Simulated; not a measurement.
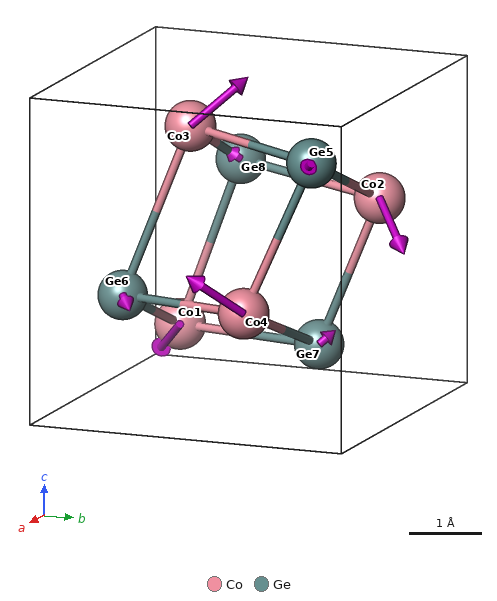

This is a relaxation of solid CoGe (set up in P2_13). The starting structure is drawn; purple arrows show the displacements, 30 times their true length.

Style: ball-and-stick. Shown: the cell of the calculation, slightly off an axis.

Level of theory: DFT r2SCAN, scalar-relativistic, plane waves, PAW; settings changed.

The input:
```yaml
crystal:
  lattice:
    - [4.6698652695, 0.0, 0.0]
    - [0.0, 4.6698652695, 0.0]
    - [0.0, 0.0, 4.6698652695]
  atoms:
    - { symbol: Co, position: [0.1327320662, 0.1327320662, 0.1327320662] }
    - { symbol: Co, position: [0.3672679338, 0.8672679338, 0.6327320662] }
    - { symbol: Co, position: [0.6327320662, 0.3672679338, 0.8672679338] }
    - { symbol: Co, position: [0.8672679338, 0.6327320662, 0.3672679338] }
    - { symbol: Ge, position: [0.8385499466, 0.8385499466, 0.8385499466] }
    - { symbol: Ge, position: [0.6614500534, 0.1614500534, 0.3385499466] }
    - { symbol: Ge, position: [0.3385499466, 0.6614500534, 0.1614500534] }
    - { symbol: Ge, position: [0.1614500534, 0.3385499466, 0.6614500534] }
basis:
  ecutwfc: 500
kpoints:
  mp_grid: { grid: [8, 8, 8] }
hamiltonian:
  xc: r2scan
scf:
  occupations: { method: tetrahedron }
  eigensolver: { kind: davidson }
output:
  forces: true
  eigenvalues: true
  stress: true
relax:
  adjacent_minimum: "off"
  f_tol: 0.01
  max_steps: 30
```

Command:
```bash
dft run input.yaml --threads 2 --pin off --max-ram 5120MiB --backend cpu --events-out ev --progress --plain --runs-dir out
```

**What happened in the run?**

The energy falls by 1.3 meV per atom in 3 accepted moves (6 points after the start). Largest force component: 0.072 eV/Å at the start, 0.00036 eV/Å at the end. The line search rejected the trial steps at points 3, 5 of the run, counted from 0. 1 step only repeated the SCF at the same geometry. The largest moves, 0.036 Å, are those of Co1, Co2, Co3 and Co4. Co2 goes along [1 1 −1]. Largest moves by element: Co 0.036 Å, Ge 0.011 Å. The cell doesn't change. Near-neighbour distances that change, for instance: Co1–Ge6 2.653 → 2.685 Å, Co1–Ge5 2.379 → 2.354 Å, Co1–Ge6 (another image) 2.405 → 2.388 Å. The space group stays P2_13 (No. 198). The run took 3.4 min on 2 threads of Intel(R) Xeon(R) 6975P-C (Granite Rapids) (shared host), peak memory 0.82 GiB.

Limits of the set-up: an element that often carries a moment was run without spin polarisation.
